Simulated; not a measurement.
# AlNi₂: a changed input and its effect

System: AlNi₂ (P-3m1, 6 atoms in the cell).
Method of the first run: DFT PBEsol, scalar-relativistic, plane waves, PAW, no spin polarisation.

The structure derives from a Materials Project entry. Text and figures count atoms from 1; the logs count them from 0 in places.

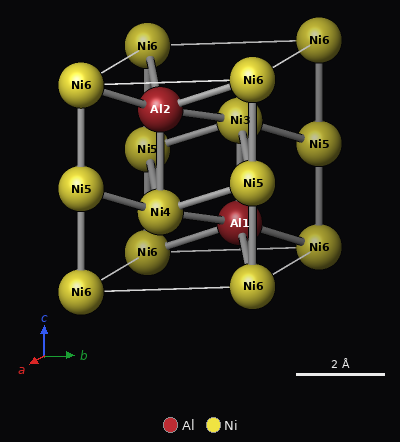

The input geometry (ball-and-stick view of the cell of the calculation, seen slightly off an axis; atoms are numbered from 1 in the order of the input). An atom can appear more than once, as a periodic image. Near neighbours in the periodic cell (some may lie outside the picture): Al has 8 Ni at 2.37 to 2.48 Å; Ni has 5 Al at 2.37 to 2.48 Å and 3 Ni at 2.47 Å; Ni has 8 Ni at 2.45 to 2.47 Å; Ni has 6 Al at 2.48 Å and 2 Ni at 2.45 Å.

Input file, the first run:
```yaml
crystal:
  lattice:
    - [3.9740030242, 0.0, 0.0]
    - [-1.9870015121, 3.4415875737, 0.0]
    - [0.0, 0.0, 4.90425882]
  atoms:
    - { symbol: Al, position: [0.33333333, 0.66666667, 0.18987406] }
    - { symbol: Al, position: [0.66666667, 0.33333333, 0.81012594] }
    - { symbol: Ni, position: [0.33333333, 0.66666667, 0.68511004] }
    - { symbol: Ni, position: [0.66666667, 0.33333333, 0.31488996] }
    - { symbol: Ni, position: [0.0, 0.0, 0.5] }
    - { symbol: Ni, position: [0.0, 0.0, 0.0] }
basis:
  ecutwfc: 420
kpoints:
  mp_grid: { grid: [12, 12, 8] }
hamiltonian:
  xc: pbesol
scf:
  occupations: { method: gaussian, width: 0.1 }
output:
  forces: true
  stress: true
  eigenvalues: true
  populations: true
```

Command:
```bash
dft run input.yaml --threads 1 --pin off --max-ram 2560MiB --backend cpu --events-out ev --progress --plain --runs-dir out
```

Hardware: 1 thread of Intel Xeon @ 2.50GHz (Skylake/Cascade Lake), 189 GiB of memory available, shared host.

Output, shortened to warnings, some set-up lines, iterations and results (the first run):
```
Basis set: ecut = 420 eV, 1337 PW (Γ), exchange–correlation on 54×54×72 points (8 copies of the dense FFT grid, shifted against one another)
Symmetry: 12 space group operations
k-points: 131 of 1152
Initial density: superposition of atomic densities (neutral atoms: chi_scale 0, normalization atom), corrected by the library's trained network
[...]
SCF iter   1: F=—  HF=-24272.071542 eV  |F-HF|=—  |Δ(HF+E_count)|=         —  Δρ=2.47e-2  dr2=2.57e-1  ethr=1.77e-3  ⟨swp⟩=6.0  Hψ=23253  notcnv=0  defer=45
SCF iter   2: F=—  HF=-24272.039465 eV  |F-HF|=—  |Δ(HF+E_count)|=   3.21e-2  Δρ=6.43e-3  dr2=2.30e-2  ethr=3.29e-4  ⟨swp⟩=2.6  Hψ=10849  notcnv=0  defer=298
SCF iter   3: F=—  HF=-24272.036975 eV  |F-HF|=—  |Δ(HF+E_count)|=   2.49e-3  Δρ=1.83e-3  dr2=2.47e-3  ethr=2.95e-5  ⟨swp⟩=1.1  Hψ=5872  notcnv=0  defer=298
SCF iter   4: F=—  HF=-24272.036612 eV  |F-HF|=—  |Δ(HF+E_count)|=   3.63e-4  Δρ=3.69e-4  dr2=6.11e-5  ethr=3.17e-6  ⟨swp⟩=2.2  Hψ=8863  notcnv=0  defer=298
SCF iter   5: F=—  HF=-24272.036602 eV  |F-HF|=—  |Δ(HF+E_count)|=   1.09e-5  Δρ=1.39e-4  dr2=7.65e-6  ethr=7.84e-8  ⟨swp⟩=2.1  Hψ=9417  notcnv=0  defer=298
SCF iter   6: F=—  HF=-24272.036600 eV  |F-HF|=—  |Δ(HF+E_count)|=   1.76e-6  Δρ=6.34e-5  dr2=2.91e-6  ethr=9.81e-9  ⟨swp⟩=2.0  Hψ=8813  notcnv=0  defer=298
SCF iter   7: F=—  HF=-24272.036600 eV  |F-HF|=—  |Δ(HF+E_count)|=   1.95e-7  Δρ=1.98e-5  dr2=2.71e-7  ethr=3.73e-9  ⟨swp⟩=1.0  Hψ=5858  notcnv=0  defer=298
SCF iter   8: F=-24272.036600 eV  HF=-24272.036600 eV  |F-HF|=7.46e-9  |Δ(HF+E_count)|=   3.56e-8  Δρ=3.04e-6  dr2=7.24e-9  ethr=1.28e-10  ⟨swp⟩=8.5  Hψ=26269  notcnv=0
SCF 1 converged in 8 iterations: F = -24272.036600 eV  dr2 = 7.24e-9
SCF converged after 8 iterations
Free energy (F): -24272.036600 eV
Harris-Foulkes:  -24272.036600 eV  (|F-HF|=7.46e-9)
Internal energy: -24272.022593 eV  (E = F + TS)
E sigma→0 (E₀):  -24272.029596 eV
Entropy (-TS):   -0.014007 eV (-2.334 meV/atom)
Fermi energy:    15.628595 eV
--- Per-component energies (eV) ---
  E_band       = -1246.423540
  E_kinetic    = 1193.817864
  E_local      = -16576.542478  (includes V_loc(G=0)·N_el)
  E_nonlocal   = 2573.725548
  E_hartree    = 7091.431942
  E_xc         = -421.759777
  E_vxc        = -502.201182  (∫ρ·V_xc dr)
  E_paw        = -7298.424644  (= ΣΔE_a)
  E_vpaw       = -2118.079619  (= ΣTr[D̂ρ^β])
  E_aug_tail   = 0.002047  (compensation charges beyond the density's cutoff)
  E_ewald      = -10835.100529
  E_core_change = 0.827433  (= ΣΔE_core)
  E_smearing   = -0.014007  (= −TS)
  E_closure    = -0.000000  (closes the sum)
  Σ components = -24272.036600   (vs F -24272.036600, Δ=0.00e0)
--- Forces (eV/Å), atoms counted from 1 ---
  atom   1  Al    -0.00000000    -0.00000000     0.05876627
  atom   2  Al     0.00000000     0.00000000    -0.05876627
  atom   3  Ni    -0.00000000     0.00000000     0.01863888
  atom   4  Ni     0.00000000    -0.00000000    -0.01863888
  atom   5  Ni    -0.00000000    -0.00000000     0.00000000
  atom   6  Ni    -0.00000000    -0.00000000     0.00000000
  max |Σ_I F_I| component: 3.70e-17 eV/Å
--- Stress (GPa, compression-positive) ---
        0.108314      -0.000000      -0.000000
        0.000000       0.108314       0.000000
       -0.000000       0.000000       0.105180
  P = ⅓ Tr σ = 0.1073 GPa (1.073 kbar)
--- Löwdin populations: 6 sites ---
  site symbol       q [e]
     0     Al      3.5111
     1     Al      3.5111
     2     Ni     17.5840
     3     Ni     17.5840
     4     Ni     17.5706
     5     Ni     17.5365
  spilling = 0.009008 (of n_electrons = 78.000000)
```

The input of the second run differs as follows (lines with − go, lines with + come):
```diff
-    - { symbol: Ni, position: [0.33333333, 0.66666667, 0.68511004] }
-    - { symbol: Ni, position: [0.66666667, 0.33333333, 0.31488996] }
-    - { symbol: Ni, position: [0.0, 0.0, 0.5] }
-    - { symbol: Ni, position: [0.0, 0.0, 0.0] }
+    - { symbol: Ni, position: [0.33333333, 0.66666667, 0.68511004], spin: 2.0 }
+    - { symbol: Ni, position: [0.66666667, 0.33333333, 0.31488996], spin: 2.0 }
+    - { symbol: Ni, position: [0.0, 0.0, 0.5], spin: 2.0 }
+    - { symbol: Ni, position: [0.0, 0.0, 0.0], spin: 2.0 }
-  mp_grid: { grid: [12, 12, 8] }
+  mp_grid: { grid: [6, 6, 4] }
+magnetization:
+  spin_polarized: true
```

Predict how the results change.

With the same functional and potentials, the second run lies 2.1 meV per atom higher (other lines of the input change too). With spin allowed, the absolute moment of the cell comes to 0.00 μB. The SCF takes 16 iterations against 8. The irreducible k-points go from 131 to 24. The two runs start from different initial densities, which also moves the count.

Output, shortened to warnings, some set-up lines, iterations and results (the second run):
```
WARN: the starting moments were not kept: the SCF closed with an absolute magnetisation of 3.7e-6 μB, where they sum to 8 μB in size (4 sites). That is at most 0.1 of that sum. Measured as dr2_m measures the in/out step, that magnetisation stands 6.3e-12 eV from none, at or under the dr2_threshold of 1.0e-7 eV: it is no larger than a step whose dr2_m would equal this threshold. The system may …
Basis set: ecut = 420 eV, 1337 PW (Γ), exchange–correlation on 54×54×72 points (8 copies of the dense FFT grid, shifted against one another)
Symmetry: 12 space group operations
k-points: 24 of 144
Initial density: superposition of atomic densities (chi_scale 0.1, normalization cell)
[...]
SCF iter   1: F=—  HF=-24268.890168 eV  |F-HF|=—  |Δ(HF+E_count)|=         —  Δρ=2.01e-1 (↑2.01e-1 ↓1.23e-1)  dr2=3.33e0  dr2_m=1.59e1  M=2.005 μB ∫|m|=2.308 μB  β_m=0.30  …
SCF iter   2: F=—  HF=-24267.778213 eV  |F-HF|=—  |Δ(HF+E_count)|=    1.11e0  Δρ=1.59e-1 (↑1.29e-1 ↓1.59e-1)  dr2=7.85e-1  dr2_m=1.26e1  M=1.065 μB ∫|m|=1.330 μB  β_m=0.65  …
SCF iter   3: F=—  HF=-24271.192287 eV  |F-HF|=—  |Δ(HF+E_count)|=    3.41e0  Δρ=7.18e-2 (↑6.57e-2 ↓7.18e-2)  dr2=4.03e-1  dr2_m=2.86e0  M=0.472 μB ∫|m|=0.639 μB  β_m=0.82  …
SCF iter   4: F=—  HF=-24272.420019 eV  |F-HF|=—  |Δ(HF+E_count)|=    1.23e0  Δρ=3.17e-2 (↑3.17e-2 ↓2.94e-2)  dr2=1.84e0  dr2_m=5.93e-3  M=-0.004 μB ∫|m|=0.037 μB  β_m=0.76  …
SCF iter   5: F=—  HF=-24272.119650 eV  |F-HF|=—  |Δ(HF+E_count)|=   3.00e-1  Δρ=2.03e-2 (↑1.78e-2 ↓2.03e-2)  dr2=5.36e-1  dr2_m=5.72e-2  M=0.044 μB ∫|m|=0.084 μB  β_m=0.57  …
[... 7 lines ...]
SCF iter  13: F=—  HF=-24272.024262 eV  |F-HF|=—  |Δ(HF+E_count)|=   5.42e-8  Δρ=1.65e-5 (↑1.65e-5 ↓1.63e-5)  dr2=5.22e-7  dr2_m=6.24e-10  M=0.000 μB ∫|m|=0.000 μB  β_m=0.92  …
SCF iter  14: F=—  HF=-24272.024262 eV  |F-HF|=—  |Δ(HF+E_count)|=   6.13e-9  Δρ=4.34e-6 (↑3.69e-6 ↓4.34e-6)  dr2=3.07e-8  dr2_m=4.58e-10  M=0.000 μB ∫|m|=0.000 μB  β_m=0.96  …
SCF iter  15: F=—  HF=-24272.024262 eV  |F-HF|=—  |Δ(HF+E_count)|=   9.52e-9  Δρ=6.00e-6 (↑6.00e-6 ↓5.94e-6)  dr2=5.73e-8  dr2_m=2.42e-11  M=0.000 μB ∫|m|=0.000 μB  β_m=0.96  …
SCF iter  16: F=-24272.024262 eV  HF=-24272.024262 eV  |F-HF|=4.68e-9  |Δ(HF+E_count)|=   1.12e-8  Δρ=1.45e-6 (↑1.45e-6 ↓1.39e-6)  dr2=4.50e-9  dr2_m=5.26e-12  M=0.000 μB …
SCF 1 converged in 16 iterations: F = -24272.024262 eV  dr2 = 4.50e-9
WARN: the starting moments were not kept: the SCF closed with an absolute magnetisation of 3.7e-6 μB, where they sum to 8 μB in size (4 sites). That is at most 0.1 of that sum. Measured as dr2_m measures the in/out step, that magnetisation stands 6.3e-12 eV from none, at or under the dr2_threshold …
SCF converged after 16 iterations
Magnetization: 0.0000 μB (39.0000 up, 39.0000 down)
Absolute magnetization: 0.0000 μB (∫|ρ↑−ρ↓|, with the PAW one-centre terms)
Spin contamination: 0.0000 ħ² per cell (⟨S²⟩ above its minimum at these occupations)
Per-site moments (μB) at R_I (Å): [(-5.5241316737630965e-8, 0.9796451741981934), (-5.5241316367359254e-8, 0.9796451741981934), (5.757981877953397e-7, 0.9796451741981934), (5.757981878486208e-7, 0.9796451741981934), (6.353624971810602e-7, 1.011503381625), (6.783663906371676e-7, 1.011503381625)]
Free energy (F): -24272.024262 eV
Harris-Foulkes:  -24272.024262 eV  (|F-HF|=4.68e-9)
Internal energy: -24272.008040 eV  (E = F + TS)
E sigma→0 (E₀):  -24272.016151 eV
Entropy (-TS):   -0.016221 eV (-2.704 meV/atom)
Fermi energy:    15.608603 eV
--- Per-component energies (eV) ---
  E_band       = -1246.411588
  E_kinetic    = 1193.808610
  E_local      = -16576.500085  (includes V_loc(G=0)·N_el)
  E_nonlocal   = 2573.722187
[...]
```

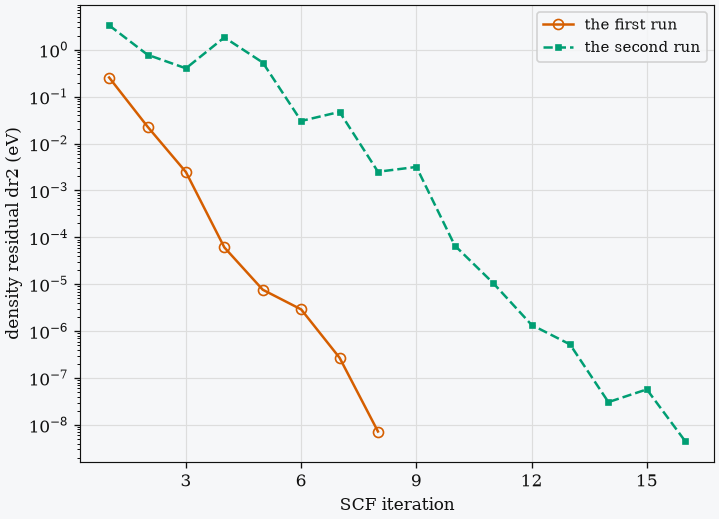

Convergence of the two runs: density residual dr2 against the SCF iteration. The first run takes 8 iterations in all, and the second run takes 16.

The two runs side by side:

| quantity | the first run | the second run |
| --- | --- | --- |
| outcome | converged | converged |
| free energy per atom (eV) | −4045.3394 | −4045.3374 |
| energy per atom, smearing taken to zero (eV) | −4045.3383 | −4045.3360 |
| gap on the mesh (eV) | 0.00 | 0.00 |
| pressure (GPa) | 0.11 | 0.16 |
| largest force (eV/Å) | 0.059 | 0.057 |
| SCF iterations | 8 | 16 |
| irreducible k-points | 131 | 24 |
| plane waves at Γ | 1337 | 1337 |
| net moment of the cell (μB) | – | 0.00 |
| absolute moment of the cell (μB) | – | 0.00 |
| wall time (shared host) | 52 s | 38 s |

For the first run: The run has no spin polarisation, so a magnetic state may lie lower. For the second run: Warnings: starting moments were lost or changed.
